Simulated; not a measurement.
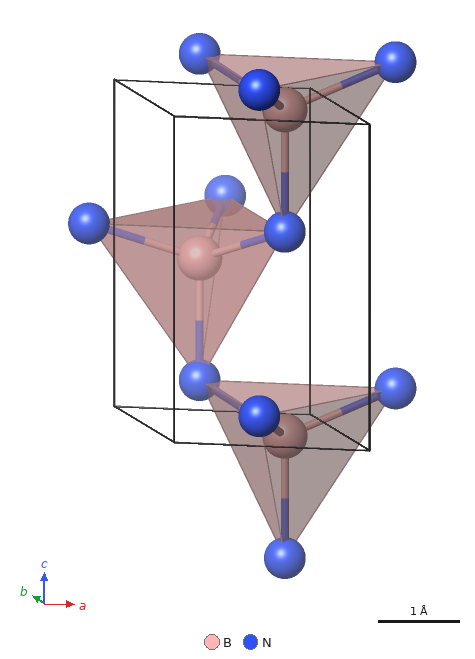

The figure gives a polyhedral picture of the atoms, viewed slightly off an axis. One simulation cell is framed, with atoms on its boundary repeated. A few atoms beyond the faces are included.

Here is the input:
```yaml
crystal:
  lattice:
    - [2.5044166007, 0.0, 0.0]
    - [-1.2522083004, 2.1688883979, 0.0]
    - [0.0, 0.0, 4.1442624951]
  atoms:
    - { symbol: B, position: [0.6666666667, 0.3333333333, 0.9995684048] }
    - { symbol: B, position: [0.3333333333, 0.6666666667, 0.4995684048] }
    - { symbol: "N", position: [0.6666666667, 0.3333333333, 0.6254315952] }
    - { symbol: "N", position: [0.3333333333, 0.6666666667, 0.1254315952] }
basis:
  ecutwfc: 420
kpoints:
  mp_grid: { grid: [12, 12, 6] }
hamiltonian:
  xc: pbesol
scf:
  occupations: { method: fixed }
output:
  eigenvalues: true
phonons:
  method: dfpt
  dielectric: true
  rigid_motions: translations
  eigenvectors: true
```
Run as:
```sh
dft run input.yaml --threads 1 --pin off --max-ram 3072MiB --backend cpu --events-out ev --progress --plain --runs-dir out
```

The calculation: unnamed code, DFT PBEsol, scalar-relativistic, plane waves, PAW, with an energy cutoff of 420 eV, k-grid 12×12×6, no spin polarisation.

Q: Is it conducting or gapped at this level?

A: An insulator at this level, with a gap of 4.86 eV on the k-mesh (the true edges may lie between mesh points, so the gap can be somewhat smaller).

Q: State the electronic part of the dielectric constant.

A: ε∞ averages 4.6.

Its origin is a structure listed in the Materials Project. The cell was then strained or its atoms displaced on purpose. It was run through an electronic-structure code as a DFT input.

Run time: a run of the PBEsol phonon calculation behind this took 73 s on one thread of Arm Neoverse V2, with a peak memory of 0.58 GiB. The host was shared with other jobs. The program was a development build.
